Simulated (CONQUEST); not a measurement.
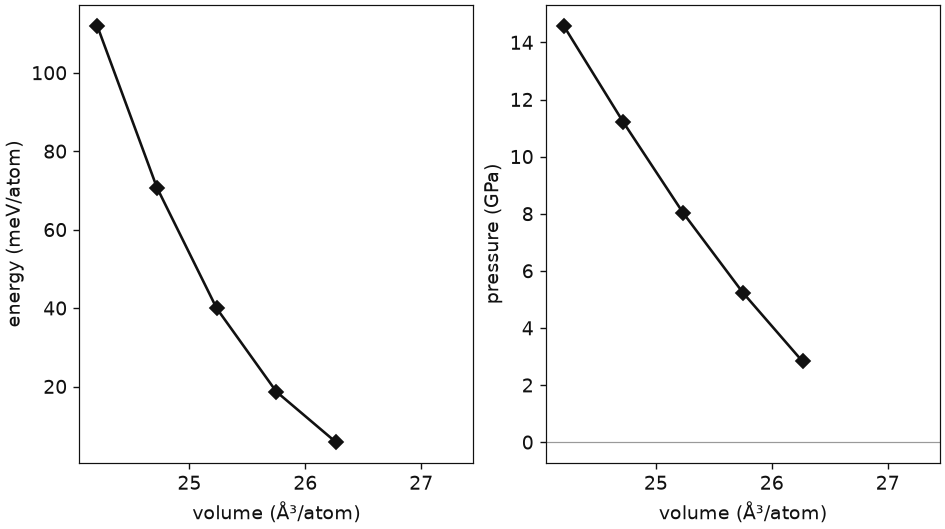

The picture above shows the energy and pressure against volume for Te₂W, space group Pmn2_1 (No. 31).

Structure:
```yaml
crystal:
  lattice:
    - [3.49600, 0.00000, 0.00000]
    - [0.00000, 6.28200, 0.00000]
    - [0.00000, 0.00000, 14.07000]
  atoms:
    - { symbol: W, position: [0.00000, 0.90050, 0.50000] }
    - { symbol: W, position: [0.50000, 0.09950, 0.00000] }
    - { symbol: W, position: [0.50000, 0.54140, 0.51490] }
    - { symbol: W, position: [0.00000, 0.45860, 0.01490] }
    - { symbol: Te, position: [0.50000, 0.80020, 0.36000] }
    - { symbol: Te, position: [0.00000, 0.19980, 0.86000] }
    - { symbol: Te, position: [0.00000, 0.85170, 0.11070] }
    - { symbol: Te, position: [0.50000, 0.14830, 0.61070] }
    - { symbol: Te, position: [0.50000, 0.35590, 0.15510] }
    - { symbol: Te, position: [0.00000, 0.64410, 0.65510] }
    - { symbol: Te, position: [0.00000, 0.29410, 0.40350] }
    - { symbol: Te, position: [0.50000, 0.70590, 0.90350] }
```

Calculation (CONQUEST 1.3): DFT in numerical atomic orbitals with pseudopotentials, no spin polarisation; energies at scaled volumes of the given cell, shape and fractions fixed, counted from the fit's minimum, third-order Birch-Murnaghan fit. Level: PBE.

k mesh 8×5×2; occupations Fermi–Dirac; smearing width 0.05 eV; potentials PseudoDojo NC PBE; program settings basis DZ, grid points 36,60,144.

The points at volume 26.78 Å³/atom and 27.30 Å³/atom are left out of the plot. What values does the calculation give there?

```tsv
volume (Å³/atom)	energy (meV/atom)	pressure (GPa)
26.78	0	0.62
27.30	2	-1.41
```

Note: small atomic basis; shape and atomic fractions are frozen while scaling, which makes layered, chain and framework solids too stiff.

Cost: the PBE equation of state behind this took 20 min (wall time) on one thread of Intel Xeon Platinum 8488C (Sapphire Rapids). The host was shared, so the time is rough.
